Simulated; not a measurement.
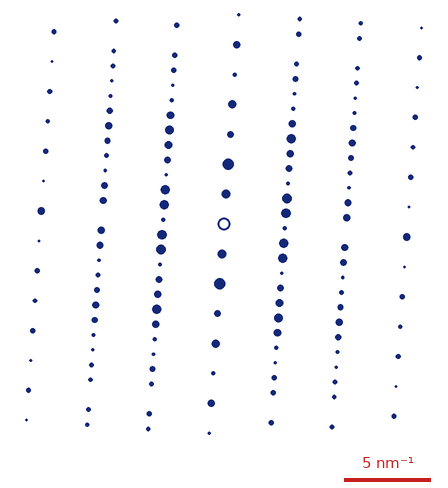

Simulated selected-area electron diffraction pattern (120 kV, kinematic approximation, thin crystal, B = 1 Å² for all atoms).

It belongs to ScCuO2, space group P6_3/mmc (No. 194), a = 3.216 Å, c = 11.351 Å (hexagonal axes). Structure: the end point of a relaxation with DFT, PAW plane waves, r2scan.

```cif
data_structure
_symmetry_space_group_name_H-M 'P6_3/mmc'
_symmetry_Int_Tables_number 194
_cell_length_a 3.2163
_cell_length_b 3.2163
_cell_length_c 11.3508
_cell_angle_alpha 90.000
_cell_angle_beta 90.000
_cell_angle_gamma 120.000
_cell_volume 101.69
loop_
_atom_site_label
_atom_site_type_symbol
_atom_site_symmetry_multiplicity
_atom_site_Wyckoff_symbol
_atom_site_fract_x
_atom_site_fract_y
_atom_site_fract_z
_atom_site_occupancy
Cu1 Cu 2 c 0.33333 0.66667 0.25000 1
Sc1 Sc 2 a 0.00000 0.00000 0.00000 1
O1 O 4 f 0.33333 0.66667 0.08954 1
```

> Measure the pattern against the scale bar and name the zone.

The spots form a rectangular net whose two shortest vectors correspond to d = 11.35 Å and 2.79 Å, 90.0° apart. They index as 0 0 1 (itself extinct) and 0 1 0 (weak), so the zone axis is ±[100] (or an equivalent direction of <100>).

> Which reflections of this zone are missing, and why?

A screw axis and a glide plane both extinguish reflections such as 0 0 1, 0 0 3, 0 0 5; reflections such as 0 3 -1, 0 3 1, 0 3 -3 are allowed by the space group but vanish because the atoms sit on special positions; reflections such as 0 2 0, 0 1 -12, 0 1 12 are allowed but too weak to see at this display level. In a thicker crystal double diffraction can put intensity into those places emptied by glide planes or screw axes that lie on the net of the visible spots, but never into those emptied by centring.

The run behind this (8 atoms in its input) took 85 s of wall time on 2 threads of Arm Neoverse V1, with a peak memory of 0.7 GiB. The command was `dft run input.yaml --threads 2 --pin off --max-ram 3584MiB --backend cpu --events-out ev --progress --plain --runs-dir out`. The host was shared, and the program was a development build.
